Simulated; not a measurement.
System: Ga2AsP, space group R3m (No. 160), 4 atoms in the primitive cell, relaxed with r2SCAN; a = 3.930 Å, c = 19.260 Å (hexagonal axes). Starting point: r2SCAN, built-in PAW set, no spin polarisation, no spin-orbit coupling, 4×4×4 k mesh, 500 eV cutoff, fixed occupations. Many-body step: G0W0 with empty bands 139, screening cutoff 80 eV and frequency treatment contour deformation.

In r2SCAN the smallest gap over these k points is 1.46 eV, with direct gaps of 1.46 eV at Γ, 2.31 eV at Z and 2.76 eV at F.

What does G0W0 give?

Over the k points that were corrected, the smallest gap goes from 1.46 eV in r2SCAN (direct at Γ) to 1.92 eV in G0W0 (Γ to F), a change of +0.46 eV (+32 %). Counted from the valence top, the lowest empty level moves by +0.51 eV at Γ, +0.51 eV at Z and +0.38 eV at F; over the 8 points that were corrected the shifts run from +0.30 to +0.52 eV: a spread of 0.22 eV on a mean of 0.44 eV, so one scissor shift doesn't describe this level. Only two empty levels a point were corrected, so a higher one could drop under them. At F two empty levels change order: the one that is lowest in r2SCAN moves by +0.49 eV. Down to 2.3 eV under the top, the filled levels drop by about 0.03 eV more for each eV of depth, so the valence band is stretched by about 3 %.

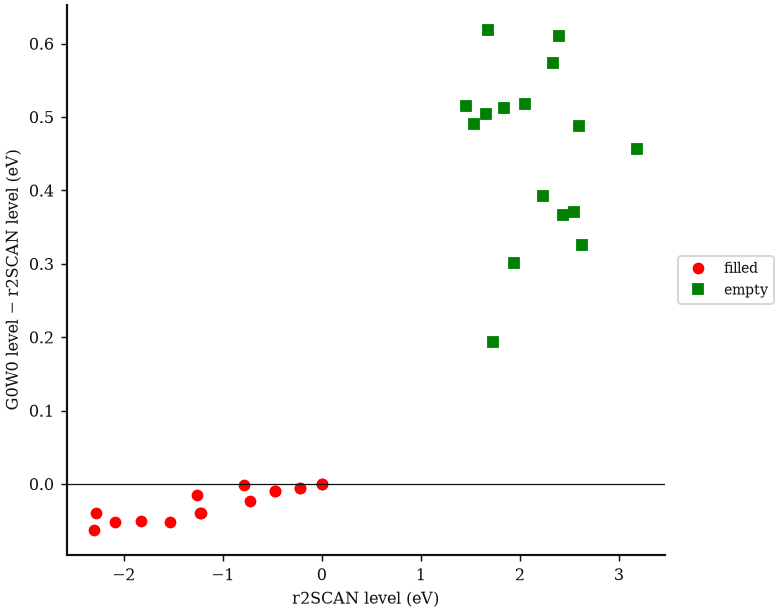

Change of each level from r2SCAN to G0W0 against its r2SCAN energy, both sets counted from their own valence top.

```csv
k point,r2SCAN direct gap (eV),G0W0 direct gap (eV)
Γ,1.46,1.97
Z,2.31,2.83
F,2.76,3.18
```

The k mesh is coarse (spacing up to 0.47 Å⁻¹), so the values aren't converged. The filled d shell of Ga makes such GW gaps lie low. Spin-orbit coupling is left out, which matters for As. The PAW data sets were made with another functional. The cell comes from a database of computed structures, and whether it is the stable form of this composition wasn't checked. Bands, cutoffs and mesh are finite, so these values aren't at the basis limit.

Cost: the run behind this (4 atoms in its input) took 73 s on 2 threads of Intel Xeon Platinum 8488C (Sapphire Rapids), with a peak memory of 1 GiB. Launch command: `dft run input.yaml --threads 2 --pin off --max-ram 3686MiB --backend cpu --events-out ev --progress --plain --runs-dir out`. The host was shared with other jobs. The program was a development build.
